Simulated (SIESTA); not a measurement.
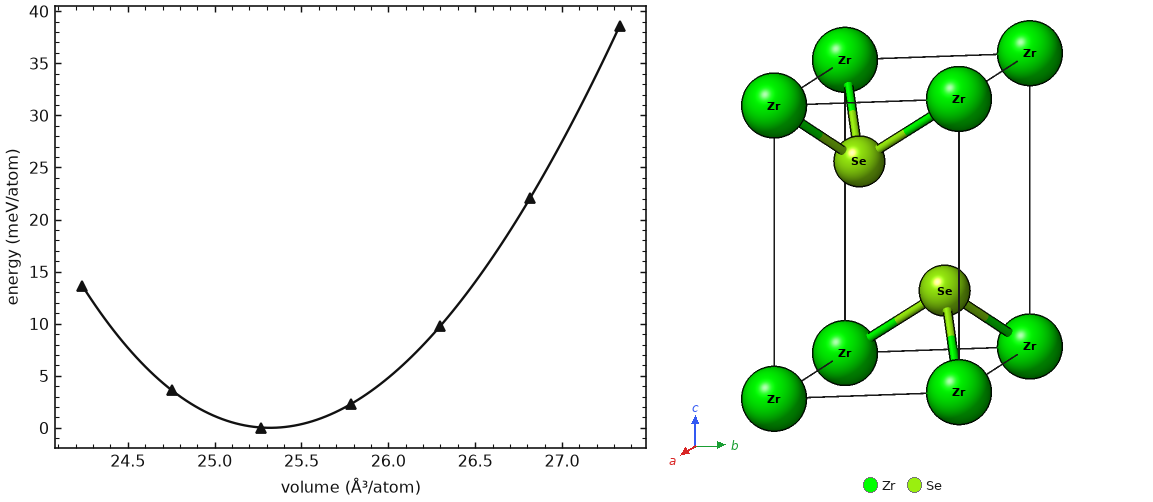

Plotted: energy against volume for ZrSe₂, space group P-3m1 (No. 164). The conventional cell is drawn beside the plot.

The given structure:
```
CELL_PARAMETERS angstrom
3.79800 0.00000 0.00000
-1.89900 3.28916 0.00000
0.00000 0.00000 6.19200
ATOMIC_POSITIONS crystal
Zr 0.00000 0.00000 0.00000
Se 0.66667 0.33333 0.75000
Se 0.33333 0.66667 0.25000
```

Calculation (SIESTA 5.4.2): DFT in numerical atomic orbitals with pseudopotentials, no spin polarisation; energies at scaled volumes of the given cell, shape and fractions fixed, counted from the fit's minimum, third-order Birch-Murnaghan fit. Level: LDA.

```json
{"setting": "k mesh", "value": "8×8×5"}
{"setting": "occupations", "value": "Fermi–Dirac"}
{"setting": "smearing width", "value": "0.05 eV"}
{"setting": "potentials", "value": "PseudoDojo 0.4 standard, converted to PSML, two zetas on semicore shells"}
{"setting": "program settings", "value": "basis DZP, mesh cutoff 800 Ry"}
```

This calculation gives: equilibrium volume 25.32 Å³/atom and bulk modulus 88.0 GPa.

Now Zr is replaced by Sn on all its sites, which gives SnSe₂ in the same structure. Predict the effect.

The equilibrium volume rises from 25.32 to 26.84 Å³/atom (+6.0 %) and the bulk modulus falls from 88.0 to 66.0 GPa (−25 %).

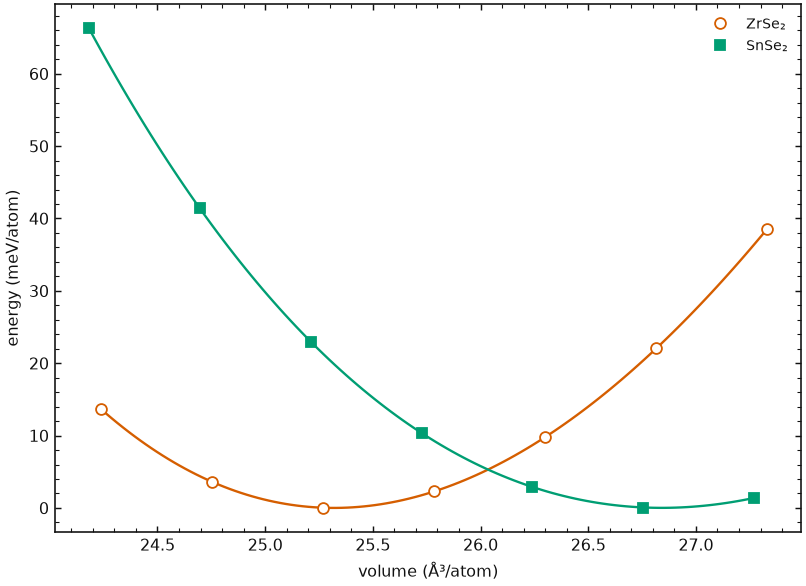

The two results together.

For both, limits of the calculation: mulliken charges mean little with such far-reaching orbitals; the atomic fractions, and in a volume scan the shape, are frozen while scaling, which makes layered, chain and framework solids too stiff.

V0 and the bulk modulus come from third-order Birch–Murnaghan fits.

Of two timed runs behind this (LDA equation of state; inputs of 3 atoms), the shorter took 4.8 min of wall time and the longer 7.4 min, on one thread of Arm Neoverse V1. The hosts were shared with other jobs.
